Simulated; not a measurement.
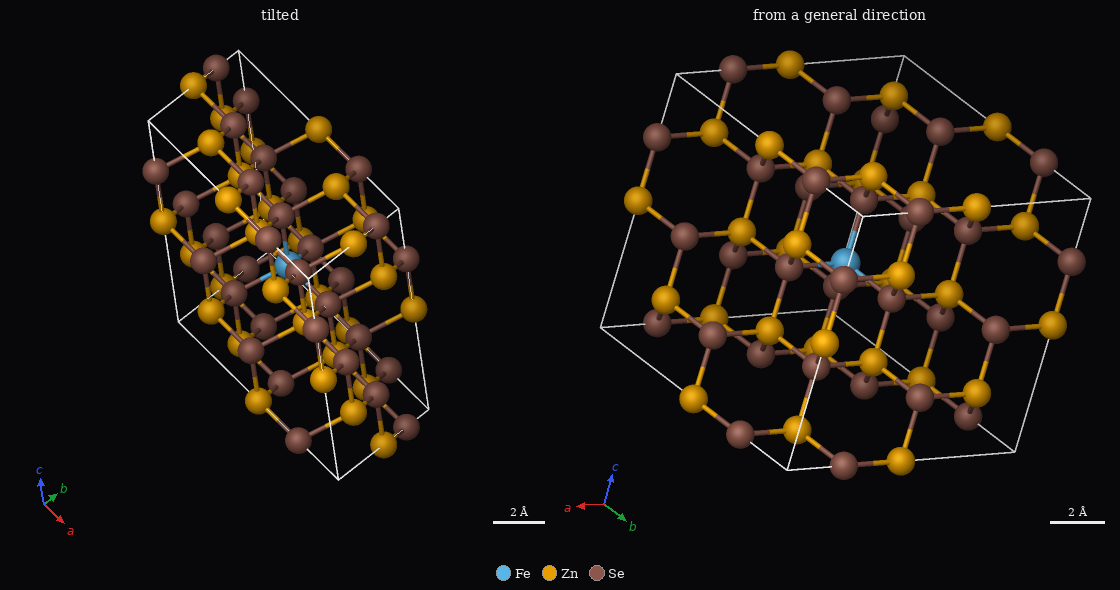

The figure gives a ball-and-stick picture of the atoms, viewed slightly off an axis and from a general direction. The wireframe shows the supercell. The host is ZnSe, in a cell of 32 sites, and the cell is neutral.

**Name the defect and give its surroundings.**

Iron on a zinc site (a substitutional impurity). It is bonded to four Se in a tetrahedral arrangement at about 2.5 Å.

Run with DFT PBE, scalar-relativistic, plane waves, PAW and these settings: 420 eV cutoff, 2×2×2 k-mesh, Gaussian smearing of 0.01 eV, collinear spins.

**Is the defect magnetic?**

Yes, a net moment of 4.0 μB per cell in this solution.

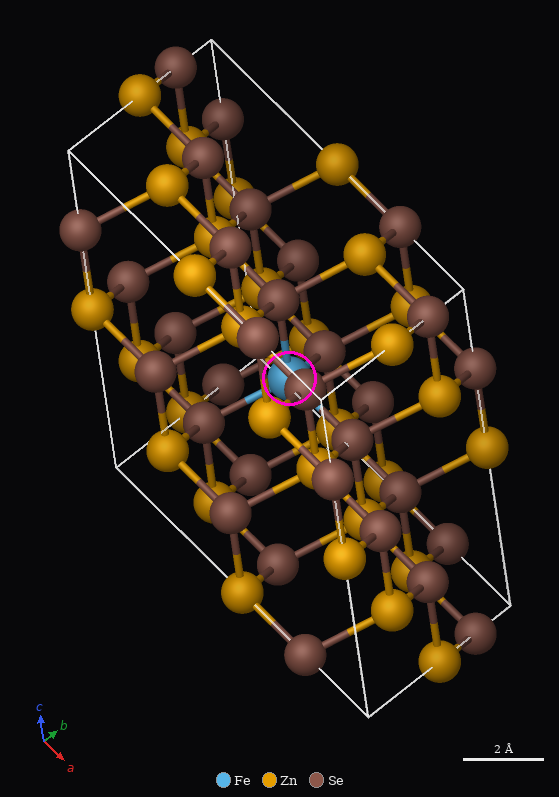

The same cell with a ring at the defect's site.

The atoms were relaxed in the host's cell with DFT PBE, scalar-relativistic, plane waves, PAW.

Run time: the PBE relaxation behind this (32 atoms in its input) took 11 min on 4 threads of Arm Neoverse V2, with a peak memory of 4.4 GiB. The machine was shared, so the time is rough. The program was a development build.
